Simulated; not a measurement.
## Single-point calculation, with input and output: BaTiO3

BaTiO3 (15 atoms in the cell), computed with DFT r2SCAN, scalar-relativistic, plane waves, PAW, no spin polarisation.

The structure derives from an entry of the Crystallography Open Database. It belongs to a series of runs on one base structure; here: the crystal opened by +3.00 A across the cut. Figures and captions count atoms from 1; the log counts them from 0 in places.

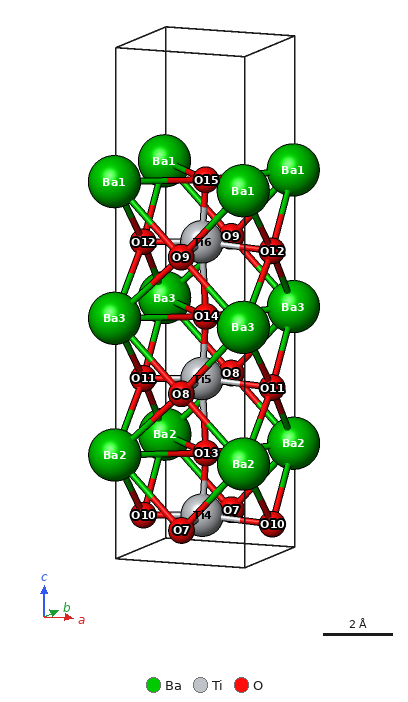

**Figure 1.** The input geometry (ball-and-stick view of the cell of the calculation, seen slightly off an axis; atoms are numbered from 1 in the order of the input). An atom can appear more than once, as a periodic image.

Key numbers:

```csv
quantity,value
outcome,converged
space group (tolerance 0.01 Å),Pm (6)
electrons treated,120
free energy,−30549.2454 eV
Fermi energy,8.855 eV
gap on the k-point mesh,0.08 eV
pressure,−3.09 GPa
largest force (length of the vector),1.316 eV/Å
hardware,"2 threads of Intel Xeon @ 2.70GHz, 189 GiB of memory available, shared host"
wall time,94 s (CPU time 3.1 min)
peak memory,1.2 GiB
```

Input:
```yaml
crystal:
  lattice:
    - [0.0, 2.8579801945, -2.8741509136]
    - [-3.9633322398, 0.0, 0.0]
    - [0.0, 10.7012368465, 10.7377802827]
  atoms:
    - { symbol: Ba, position: [0.9886545831, 0.0, 0.737659694] }
    - { symbol: Ba, position: [0.9908876665, 0.0, 0.2029231417] }
    - { symbol: Ba, position: [0.9897711248, 0.0, 0.4702914179] }
    - { symbol: Ti, position: [0.4758727785, 0.5, 0.0733981284] }
    - { symbol: Ti, position: [0.4747562368, 0.5, 0.3407664046] }
    - { symbol: Ti, position: [0.473639695, 0.5, 0.6081346808] }
    - { symbol: O, position: [0.5095341607, 1.0, 0.0644081803] }
    - { symbol: O, position: [0.508417619, 1.0, 0.3317764565] }
    - { symbol: O, position: [0.5073010773, 1.0, 0.5991447327] }
    - { symbol: O, position: [0.019719498, 0.5, 0.0654063401] }
    - { symbol: O, position: [0.0186029563, 0.5, 0.3327746163] }
    - { symbol: O, position: [0.0174864146, 0.5, 0.6001428925] }
    - { symbol: O, position: [0.5052539899, 0.5, 0.1953679678] }
    - { symbol: O, position: [0.5041374482, 0.5, 0.462736244] }
    - { symbol: O, position: [0.5030209065, 0.5, 0.7301045202] }
basis:
  ecutwfc: 500
kpoints:
  mp_grid: { grid: [6, 6, 2] }
hamiltonian:
  xc: r2scan
scf:
  occupations: { method: gaussian, width: 0.05 }
output:
  forces: true
  stress: true
  eigenvalues: true
  write_density: true
  write_potential: true
  elf: true
  volumetric_format: npy
```

Command:
```bash
dft run input.yaml --threads 2 --pin off --max-ram 5120MiB --backend cpu --events-out ev --progress --plain --runs-dir out
```

What the program printed:
```
Engine: dft, x86_64-unknown-linux-gnu
Pseudopotentials: kind: paw
Pseudopotential: Ba, paw, valence charge 10, recommended cutoff 500 eV (meta_gga), Ba.paw
Pseudopotential: Ti, paw, valence charge 12, recommended cutoff 500 eV (meta_gga), Ti.paw
Pseudopotential: O, paw, valence charge 6, recommended cutoff 500 eV (meta_gga), O.paw
Functional definition: r2SCAN
  parameter k0 = 0.174
  parameter k1 = 0.065
  parameter a1 = 4.9479
  exchange = r2scan_x(k0 = k0, k1 = k1, a1 = a1)
  correlation = r2scan_c
Crystal: 15 atoms, lattice volume = 243.528 Å³
Basis set: ecut = 500 eV, 6219 PW (Γ), exchange–correlation on 120×120×480 points (64 copies of the dense FFT grid, shifted against one another)
Bands: 75, of which v1, the nominal top of the filled ones, is band 60 counted from 1 (59 counted from 0)
Symmetry: 2 space group operations
Space group: Pm (ITA 6), of the structure as read, at distance tolerance 6.2e-5 Å
k-points: 32 of 72 (time reversal used)
Non-local potential: Ba, projectors of the file, l = 0: 3, l = 1: 2, l = 2: 2, l = 3: 2
Non-local potential: Ti, projectors of the file, l = 0: 3, l = 1: 2, l = 2: 3, l = 3: 1
Non-local potential: O, projectors of the file, l = 0: 2, l = 1: 2, l = 2: 1
PAW form: soft (Blöchl's): semilocal exchange-correlation on the pseudo side does not see the compensation charge
PAW frozen core: Ba, regenerated for the run's functional (the file was generated under x = pbe(κ = 0.804, μ = 0.2195149727645171), c = pbe(β = 0.06672455060314922))
PAW frozen core: Ti, regenerated for the run's functional (the file was generated under x = pbe(κ = 0.804, μ = 0.2195149727645171), c = pbe(β = 0.06672455060314922))
PAW frozen core: O, regenerated for the run's functional (the file was generated under x = pbe(κ = 0.804, μ = 0.2195149727645171), c = pbe(β = 0.06672455060314922))
PAW one-centre angular grid: Ba, 302 points (default); XC on 160 Gauss nodes
PAW one-centre angular grid: Ti, 590 points (default); XC on 160 Gauss nodes
PAW one-centre angular grid: O, 302 points (default); XC on 160 Gauss nodes
Initial density: superposition of atomic densities (neutral atoms: chi_scale 0, normalization atom), corrected by the library's trained network
Initial wavefunctions: pseudopotential atomic-orbital guess
Functional: x = r2scan, c = r2scan; τ floored in thin density (d = 2e-4 eV/Å³)
SCF iter   1: F=—  HF=-30549.242012 eV  |F-HF|=—  |Δ(HF+E_count)|=         —  Δρ=2.03e-2  dr2=1.78e0  dr2_τ=7.28e-1  ethr=1.77e-3  ⟨swp⟩=7.1  Hψ=10768  notcnv=0  defer=4
preconditioner: auto → Resta (q_TF=auto, 2.425 Å⁻¹)  ε∞=4.8  [insulator: Δε(μ)=2.696 eV  Ē_g=11.656 eV  σ=0.050 eV  W_gap=1.00  n_scr=66 (ndim 8)  ℏωp=22.6 eV  f_vac=0.160  D(μ)=0.00/eV (n_scr^D=0)  ε∞_Penn≈4.8]
SCF iter   2: F=—  HF=-30549.408126 eV  |F-HF|=—  |Δ(HF+E_count)|=   1.66e-1  Δρ=1.21e-2  dr2=5.68e-1  dr2_τ=7.69e-2  ethr=1.48e-3  ⟨swp⟩=3.1  Hψ=4438  notcnv=0  defer=264
SCF iter   3: F=—  HF=-30549.330978 eV  |F-HF|=—  |Δ(HF+E_count)|=   7.71e-2  Δρ=4.06e-3  dr2=2.30e-1  dr2_τ=2.76e-3  ethr=4.73e-4  ⟨swp⟩=2.4  Hψ=3231  notcnv=0  defer=292
SCF iter   4: F=—  HF=-30549.266522 eV  |F-HF|=—  |Δ(HF+E_count)|=   6.45e-2  Δρ=4.92e-3  dr2=9.81e-2  dr2_τ=5.52e-3  ethr=1.91e-4  ⟨swp⟩=3.2  Hψ=4171  notcnv=0  defer=314
SCF iter   5: F=—  HF=-30549.245235 eV  |F-HF|=—  |Δ(HF+E_count)|=   2.13e-2  Δρ=1.84e-3  dr2=1.32e-2  dr2_τ=9.18e-4  ethr=8.18e-5  ⟨swp⟩=3.5  Hψ=3634  notcnv=0  defer=286
SCF iter   6: F=—  HF=-30549.244765 eV  |F-HF|=—  |Δ(HF+E_count)|=   4.71e-4  Δρ=7.90e-4  dr2=3.10e-3  dr2_τ=1.87e-4  ethr=1.10e-5  ⟨swp⟩=2.8  Hψ=3629  notcnv=0  defer=258
SCF iter   7: F=—  HF=-30549.245487 eV  |F-HF|=—  |Δ(HF+E_count)|=   7.23e-4  Δρ=9.14e-4  dr2=5.75e-3  dr2_τ=1.67e-4  ethr=2.59e-6  ⟨swp⟩=2.0  Hψ=3677  notcnv=0  defer=258
SCF iter   8: F=—  HF=-30549.245291 eV  |F-HF|=—  |Δ(HF+E_count)|=   1.97e-4  Δρ=3.80e-4  dr2=5.95e-4  dr2_τ=4.06e-5  ethr=2.59e-6  ⟨swp⟩=2.0  Hψ=2919  notcnv=0  defer=258
SCF iter   9: F=—  HF=-30549.245348 eV  |F-HF|=—  |Δ(HF+E_count)|=   5.69e-5  Δρ=1.32e-4  dr2=1.26e-4  dr2_τ=6.88e-6  ethr=4.96e-7  ⟨swp⟩=2.0  Hψ=2983  notcnv=0  defer=258
SCF iter  10: F=—  HF=-30549.245404 eV  |F-HF|=—  |Δ(HF+E_count)|=   5.57e-5  Δρ=7.39e-5  dr2=2.71e-5  dr2_τ=8.35e-7  ethr=1.05e-7  ⟨swp⟩=2.2  Hψ=2835  notcnv=0  defer=258
SCF iter  11: F=—  HF=-30549.245346 eV  |F-HF|=—  |Δ(HF+E_count)|=   5.80e-5  Δρ=5.54e-5  dr2=1.08e-5  dr2_τ=7.24e-7  ethr=2.26e-8  ⟨swp⟩=2.0  Hψ=3569  notcnv=0  defer=258
SCF iter  12: F=—  HF=-30549.245351 eV  |F-HF|=—  |Δ(HF+E_count)|=   5.17e-6  Δρ=1.51e-5  dr2=9.81e-7  dr2_τ=5.02e-8  ethr=8.98e-9  ⟨swp⟩=2.0  Hψ=3303  notcnv=0  defer=258
SCF iter  13: F=—  HF=-30549.245351 eV  |F-HF|=—  |Δ(HF+E_count)|=   6.08e-7  Δρ=5.53e-6  dr2=1.27e-7  dr2_τ=6.63e-9  ethr=8.18e-10  ⟨swp⟩=2.0  Hψ=3273  notcnv=0  defer=258
SCF iter  14: F=-30549.245351 eV  HF=-30549.245351 eV  |F-HF|=1.15e-8  |Δ(HF+E_count)|=   1.39e-7  Δρ=4.73e-6  dr2=7.72e-8  dr2_τ=5.71e-9  ethr=8.33e-11  ⟨swp⟩=17.4  Hψ=19828  notcnv=0
SCF 1 converged in 14 iterations: F = -30549.245351 eV  dr2 = 7.72e-8
  greatest PAW one-centre occupation: 1.000 electrons in one spin orbital (limit 2), on the Ti atom at site 5 (counted from 0), in its partial waves of l = 1
```

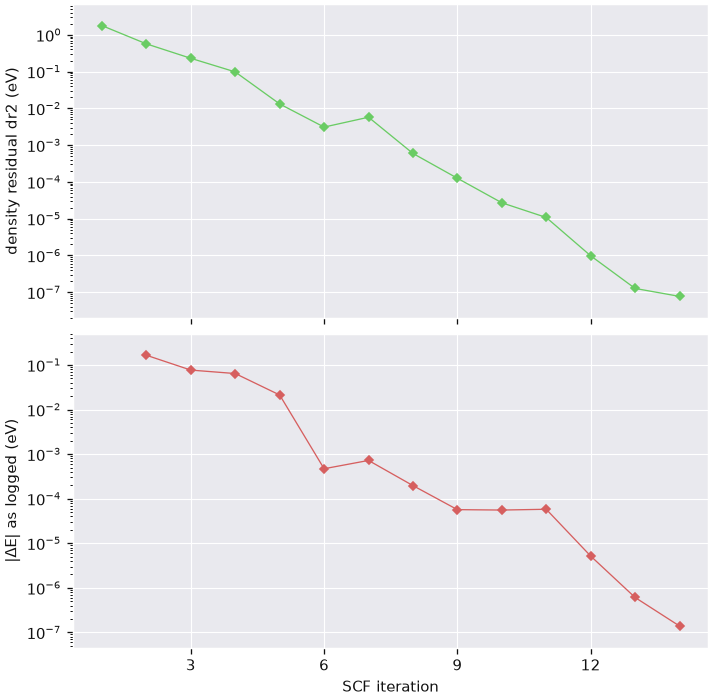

**Figure 2.** Convergence of the self-consistent field: density residual dr2 and size of the energy change against the SCF iteration. The residual falls almost steadily, with no more than small rises.

```
SCF converged after 14 iterations
Free energy (F): -30549.245351 eV
Harris-Foulkes:  -30549.245351 eV  (|F-HF|=1.15e-8)
Internal energy: -30549.244481 eV  (E = F + TS)
E sigma→0 (E₀):  -30549.244916 eV
Entropy (-TS):   -0.000871 eV (-0.058 meV/atom)
Fermi energy:    8.855029 eV
--- Per-component energies (eV) ---
  E_band       = -883.005867
  E_kinetic    = 2912.524378
  E_local      = -15260.897581  (includes V_loc(G=0)·N_el)
  E_nonlocal   = 599.436371
  E_hartree    = 6763.037510
  E_xc         = -1421.689087
  E_vxc        = -1808.552256  (∫ρ·V_xc dr)
  E_paw        = -20355.017938  (= ΣΔE_a)
  E_vpaw       = -963.252520  (= ΣTr[D̂ρ^β])
  E_aug_tail   = 0.009443  (compensation charges beyond the density's cutoff)
  E_vtau       = 111.639826  (kinetic-family band-sum trace: ∫τ·v_τ [+ j·A + Jᵃ·Aᵃ] dr)
  E_ewald      = -3785.810983
  E_core_change = -0.836592  (= ΣΔE_core)
  E_smearing   = -0.000871  (= −TS)
  E_closure    = 0.000000  (closes the sum)
  Σ components = -30549.245351   (vs F -30549.245351, Δ=0.00e0)
--- Forces (eV/Å), atoms counted from 1 ---
  atom   1  Ba    -0.00000000    -0.21987143    -0.13465556
  atom   2  Ba    -0.00000000    -0.90386370    -0.90951468
  atom   3  Ba    -0.00000000    -0.55591534    -0.54113779
  atom   4  Ti     0.00000000     0.47447417     1.11089798
  atom   5  Ti    -0.00000000    -1.01039822    -0.84243909
  atom   6  Ti    -0.00000000    -0.38769024    -0.61613297
  atom   7  O     -0.00000000    -0.20057562    -0.33160905
  atom   8  O      0.00000000     0.36158911     0.36477501
  atom   9  O      0.00000000     0.46493215     0.44245780
  atom  10  O     -0.00000000     0.14014704    -0.48735719
  atom  11  O      0.00000000     0.41446682     0.30324446
  atom  12  O      0.00000000     0.34256186     0.59410823
  atom  13  O      0.00000000     0.30592051     0.41813803
  atom  14  O      0.00000000     0.73033380     0.67898787
  atom  15  O     -0.00000000     0.04395592    -0.04964888
  max |Σ_I F_I| component: 1.14e-4 eV/Å
--- Stress (GPa, compression-positive) ---
       -3.599121      -0.000000       0.000000
       -0.000000      -2.944083       0.662456
        0.000000       0.662457      -2.733593
  P = ⅓ Tr σ = -3.0923 GPa (-30.923 kbar)
--- Band table (eV; the first three rows and the last of 32) ---
  k-point 0: bands = ["-52.3984", "-51.5342", "-50.5097", "-27.6338", "-27.6115", "-27.5584", "-26.7837", "-26.7387", "-26.6648", "-25.9113", "-25.6254", "-25.5621", "-20.7141", "-18.7345", "-17.5478", "-11.8342", "-11.1113", "-10.8620", "-10.7329", "-10.3153", "-10.0156", "-9.5445", "-9.0705", "-8.5305", "-5.4692", "-5.2925", "-5.2566", "-3.4987", "-3.4488", "-3.3949", "-2.3358", "-2.2824", "-2.1391", "3.0965", "3.5395", "3.5805", "3.9313", "4.1777", "4.4625", "4.5000", "4.5935", "4.6179", "4.6239", "4.8691", "4.8851", "5.0834", "5.4003", "5.5137", "5.6375", "5.7716", "5.8280", "6.0546", "6.3247", "6.3406", "6.4850", "6.5630", "6.6027", "7.2565", "7.7372", "7.9548", "8.8934", "9.4813", "9.5639", "9.8814", "10.4012", "10.4890", "10.4936", "10.5292", "10.8886", "11.1970", "11.5136", "11.5270", "11.7422", "11.8252", "12.0588"]
  k-point 1: bands = ["-52.3984", "-51.5342", "-50.5097", "-27.6338", "-27.6115", "-27.5584", "-26.7837", "-26.7387", "-26.6648", "-25.9113", "-25.6254", "-25.5621", "-20.7141", "-18.7345", "-17.5478", "-11.8342", "-11.1113", "-10.8620", "-10.7329", "-10.3153", "-10.0156", "-9.5445", "-9.0706", "-8.5305", "-5.4692", "-5.2925", "-5.2566", "-3.4987", "-3.4488", "-3.3949", "-2.3358", "-2.2824", "-2.1391", "3.0946", "3.5393", "3.5805", "3.9349", "4.1795", "4.4646", "4.5000", "4.5935", "4.6179", "4.6232", "4.8657", "4.8852", "5.0802", "5.4008", "5.5137", "5.6375", "5.7717", "5.8292", "6.0625", "6.3245", "6.3456", "6.4676", "6.5629", "6.6049", "7.2554", "7.7372", "7.9547", "8.8934", "9.4824", "9.5544", "9.8814", "10.3853", "10.4868", "10.4958", "10.6147", "10.8901", "11.1971", "11.5148", "11.5336", "11.6999", "11.8241", "11.9657"]
  k-point 2: bands = ["-52.3981", "-51.5340", "-50.5095", "-27.6332", "-27.6107", "-27.5745", "-26.7829", "-26.7381", "-26.6804", "-25.9106", "-25.6249", "-25.5768", "-20.6933", "-18.7069", "-17.5200", "-11.7625", "-11.0759", "-10.8972", "-10.7101", "-10.3210", "-9.9798", "-9.5797", "-8.9877", "-8.4956", "-5.4865", "-5.2743", "-5.2418", "-3.4645", "-3.4459", "-3.4300", "-2.2972", "-2.2795", "-2.1754", "3.0144", "3.2627", "3.5390", "3.6698", "3.9308", "4.1523", "4.2827", "4.3927", "4.4253", "4.5681", "4.7103", "4.7948", "4.9821", "5.3471", "5.4051", "5.5131", "5.6421", "5.7086", "5.8165", "5.9548", "6.3052", "6.4049", "6.5207", "6.7598", "7.2887", "7.3429", "7.9655", "9.1446", "9.5213", "9.6386", "10.1126", "10.4702", "10.5874", "10.6583", "11.0017", "11.2645", "11.3925", "11.5317", "11.6255", "12.0303", "12.2333", "12.5202"]
  k-point 31: bands = ["-52.3965", "-51.5324", "-50.5080", "-27.6799", "-27.6197", "-27.6062", "-26.7861", "-26.7759", "-26.7243", "-25.9070", "-25.6673", "-25.6185", "-20.5792", "-18.5569", "-17.3682", "-11.0572", "-10.9576", "-10.8976", "-10.4857", "-9.9528", "-9.7967", "-9.5660", "-8.3682", "-8.2831", "-5.8556", "-5.7674", "-5.5616", "-4.0139", "-3.9199", "-3.7681", "-2.8223", "-2.7359", "-2.4550", "1.8184", "2.3109", "2.6788", "2.8600", "3.2211", "3.3395", "3.4336", "3.4959", "3.9797", "4.2410", "4.3155", "4.4862", "4.5287", "4.6682", "5.0193", "5.3329", "5.3601", "5.4358", "5.6733", "5.6983", "5.9654", "6.1976", "6.3370", "7.0891", "7.3679", "7.4981", "8.8167", "10.5342", "10.5407", "10.7517", "11.4162", "11.4657", "11.7233", "11.7271", "11.8687", "12.1867", "12.4000", "12.5182", "12.6045", "12.9611", "13.0507", "13.2907"]
```

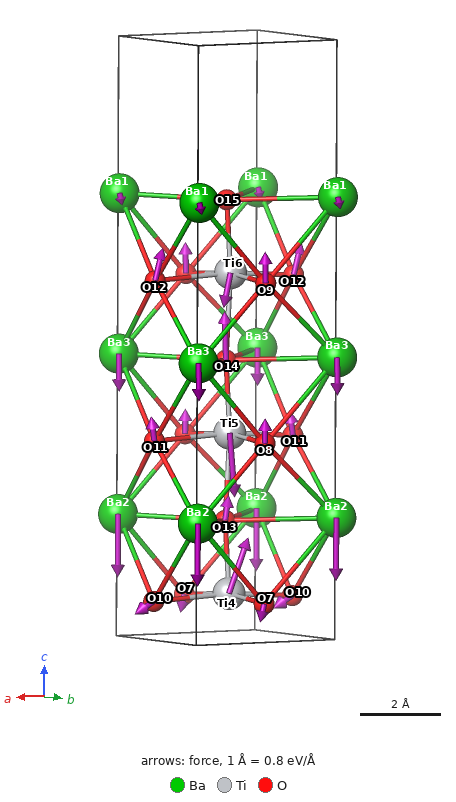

**Figure 3.** Forces on the atoms as pink arrows (ball-and-stick view of the cell of the calculation, seen at an oblique angle; atoms are numbered from 1 in the order of the input); the smallest are left out. The largest act on Ti5 (1.32 eV/Å); Ba2 (1.28 eV/Å); Ti4 (1.21 eV/Å); O14 (1.00 eV/Å), among others. The geometry is not a stationary point of this energy.

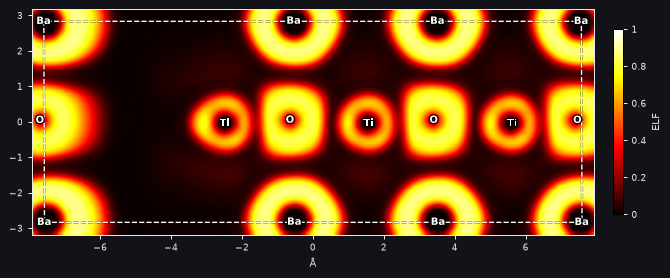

**Figure 4.** Electron localisation function on the (110) plane of the conventional cell. Atoms in the plane: Ba, Ti and O. Ti–O (1.85 Å): the ELF is about 0.25 at the midpoint. Ba–O (2.80 Å): the ELF is about 0.10 at the midpoint (a contact without a shared pair). Ba–O (2.88 Å): the ELF is about 0.10 at the midpoint, as expected for ionic bonding with no shared pair. The strong features right at Ba and Ti lie inside the PAW spheres (semicore, d or f shells) and say nothing about bonding. Core electrons are frozen (PAW), so the fields are smoothed inside the atomic spheres.

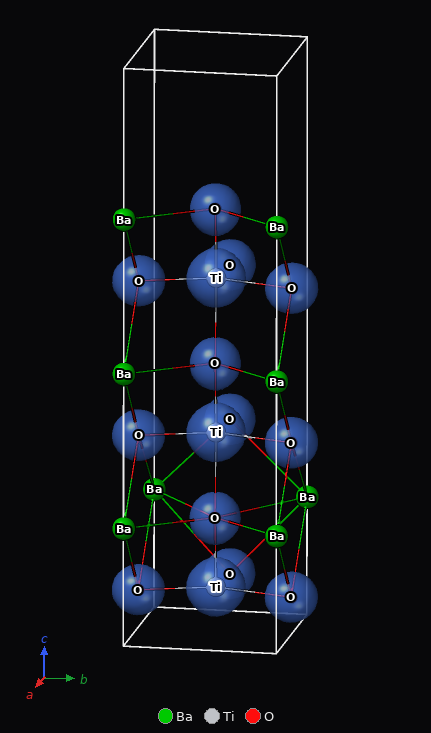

**Figure 5.** Isosurface of the valence charge density (pseudo) at 1.5 e/Å³ (blue), seen slightly off an axis. Sticks mark near contacts. The outline is the cell set on symmetry axes. At this value the density breaks into separate islands; it holds about 45 % of the electrons treated as valence (semicore included). It is pinched off along the Ti–O (1.85 Å), Ba–O (2.77 Å), Ti–O (1.99 Å) and Ba–O (2.86 Å) contacts. On the grid the lowest density along these lines, outside the cores, is 0.94 e/Å³ (Ti–O, 1.85 Å), 0.19 e/Å³ (Ba–O, 2.77 Å), 0.64 e/Å³ (Ti–O, 1.99 Å) and 0.16 e/Å³ (Ba–O, 2.86 Å).
